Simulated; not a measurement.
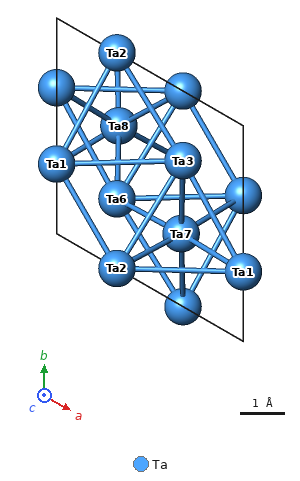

A scan of crystalline Ta (P6_322): the cell is strained along x and oppositely along y, with the atoms kept at their fractional coordinates. x, y and z are the Cartesian axes of the input. The picture shows the reference cell. Style: ball-and-stick. Shown: the cell of the calculation, along the c axis.

These are results of DFT PBEsol, scalar-relativistic, plane waves, PAW, not measurements. (plane-wave cutoff 420 eV; k-point mesh 12 × 12 × 6; occupations gaussian; smearing width 0.15 eV; no spin polarisation). Energies (free energies at the smearing named) are counted from the relaxed crystal.

```xyz
8
Lattice="4.9705 0.0000 0.0000 -2.4852 4.3045 0.0000 0.0000 0.0000 8.3684" Properties=species:S:1:pos:R:3 pbc="T T T"
Ta   -0.8032    1.3911    8.3684
Ta   -0.8789    4.3045    0.0000
Ta    1.6821    2.9134    8.3684
Ta   -1.6821    2.9134    4.1842
Ta    3.3641    0.0000    4.1842
Ta    0.8032    1.3911    4.1842
Ta    2.4852    1.4348    6.2763
Ta    0.0000    2.8697    2.0921
```

### Predict the energy profile (the strain: −0.020, −0.015, −0.010, −0.005, 0.000, 0.005, 0.010, 0.015, 0.020).

```tsv
strain	ΔE (meV/atom)
−0.020	2.23
−0.015	1.31
−0.010	0.60
−0.005	0.15
0.000	0.00
0.005	0.15
0.010	0.60
0.015	1.34
0.020	2.32
```

The lowest computed point lies at the strain 0.00 (0.00 meV/atom). The curvature at zero strain, (1/V) d²E/dε², is about 86 GPa; it is C₁₁ + C₂₂ − 2C₁₂ with clamped ions. The distortion takes the space group from P6_322 to C222_1. At the strain −0.02 the cell of the drawing goes a 4.970 → 4.871 Å, b 4.970 → 5.021 Å, γ 120.0° → 119.0°.

Time and hardware: 9 of the runs behind this (PBEsol single point; inputs of 8 atoms) took 21 to 24 s of wall time each (median 24 s), on 2 threads of AMD EPYC 9R45 (Zen 5) or Intel Xeon 6975P-C (Granite Rapids). Launch command: `dft run input.yaml --threads 2 --pin off --max-ram 5120MiB --backend cpu --events-out ev --progress --plain --runs-dir out`. The hosts were shared, so the times are rough. The program was a development build.
